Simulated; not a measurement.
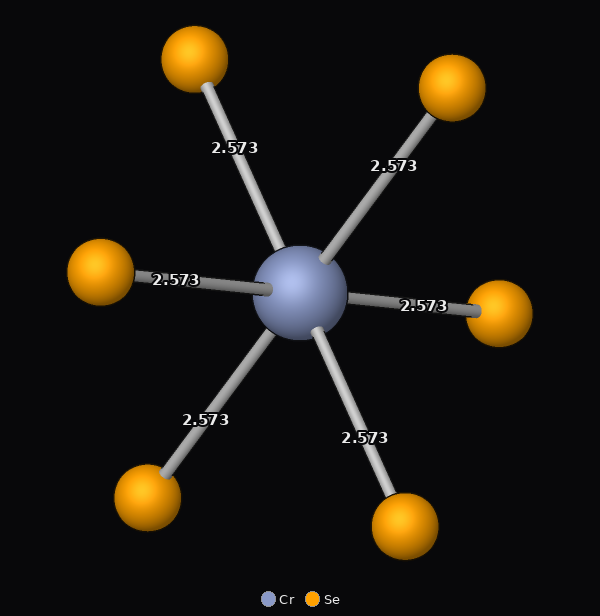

The surroundings of site Cr1 (at 0.667, 0.333, 0.833) in KCrSe₂ (R-3m, No. 166), with bond lengths in Å.

Source of the atomic positions: a calculation's input that goes back to an entry of the Crystallography Open Database (an earlier step may have relaxed or displaced it).

```
K Cr Se
1.0
     3.80147    0.00000    0.00000
    -1.90074    3.29217    0.00000
     0.00000    0.00000   22.17660
K Cr Se
3 3 6
Direct
  0.00000 0.00000 0.00000
  0.66667 0.33333 0.33333
  0.33333 0.66667 0.66667
  0.66667 0.33333 0.83333
  0.33333 0.66667 0.16667
  0.00000 0.00000 0.50000
  0.00000 0.00000 0.77277
  0.33333 0.66667 0.89390
  0.66667 0.33333 0.10610
  0.00000 0.00000 0.22723
  0.33333 0.66667 0.43944
  0.66667 0.33333 0.56056
```

Bond valence s = exp((R0 − d)/b), R0 fitted to published crystal structures with b = 0.37 Å; R0 in Å: Cr3+–Se 2.274.

**Calculate the bond-valence sum of Cr1 from the bonds drawn.**

6 × 0.446 = 2.67 v.u., against a formal valence of 3: underbonded (bonds long for this ion) by 0.33.

Further R0 (Å): K+–Se 2.719.

**And over the whole structure?**

```json
{"site": "K1", "x, y, z": "0.000, 0.000, 0.000", "formal valence": "+1", "bond-valence sum": "1.57", "difference": "0.57"}
{"site": "Cr1", "x, y, z": "0.667, 0.333, 0.833", "formal valence": "+3", "bond-valence sum": "2.68", "difference": "-0.32"}
{"site": "Se1", "x, y, z": "0.000, 0.000, 0.773", "formal valence": "−2", "bond-valence sum": "2.13", "difference": "0.13"}
```

These sums include all anions within 5 Å. The global instability index (root mean square of the differences over all atoms) is 0.34 v.u.: above 0.2, which by the usual rule of thumb marks a strained structure, or a parameter that doesn't suit the bond. The cell was not relaxed for this table, and a volume that is off by a few per cent shifts all sums together.

The calculation behind this (4 atoms in its input) lasted 2 s of wall time on one thread (processor not recorded). The program was a development build.
